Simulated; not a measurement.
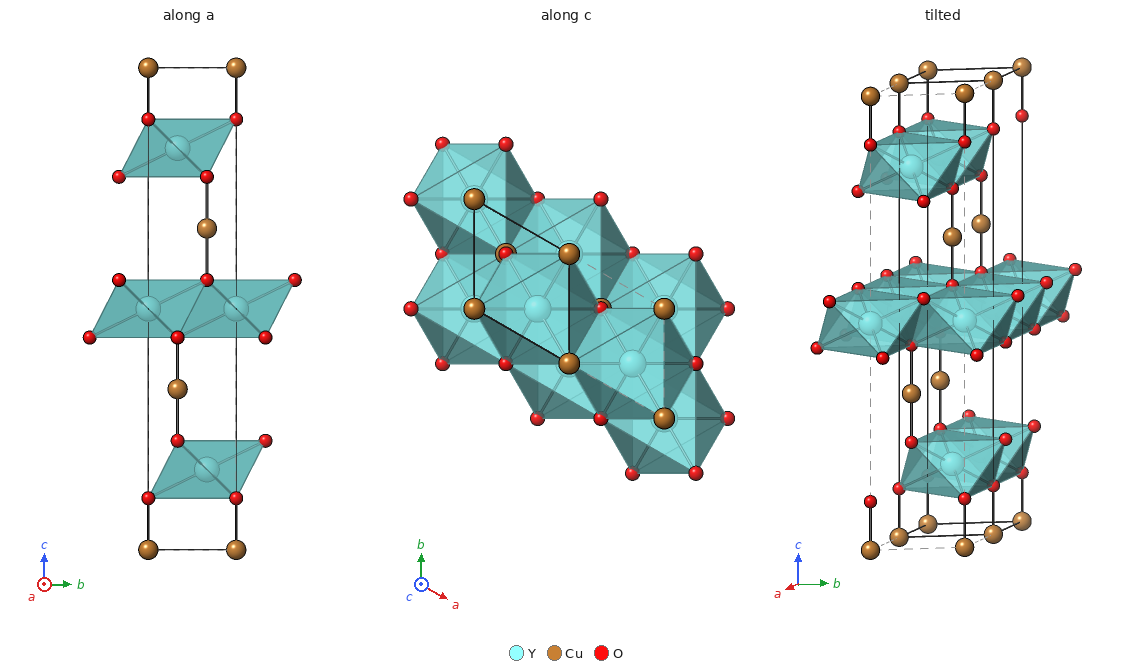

Drawn in the polyhedral manner and seen along the a axis, along the c axis and slightly off an axis. One conventional unit cell is drawn solid; the view covers 2×1×1 cells. Some atoms of the next cells are drawn as well.

- It has the composition YCuO2.
- The space group is R-3m (No. 166); the lattice is rhombohedral (trigonal R).
- Type of structure: delafossite (3R) type.
- Cell content 3 Y, 3 Cu, 6 O; Z = 3.
- The polyhedra are YO6 octahedra; they share edges.
- Y is coordinated by six O in a distorted octahedral arrangement. Each Cu has two O in a linear arrangement. The neighbours of O are three Y and one Cu in a distorted tetrahedral arrangement.
- The bonds build a three-dimensional framework.

The structure comes from a structure listed in the Materials Project. It was relaxed at fixed volume with DFT PBE, scalar-relativistic, plane waves, PAW.

At this level of theory the cell isn't at rest (stretched, at -6 GPa), so its distances can differ from those at equilibrium, the more so the softer the solid.

The PBE fixed-volume relaxation behind this (4 atoms in its input) took 39 s of wall time on one thread (processor not recorded). The program was a development build.
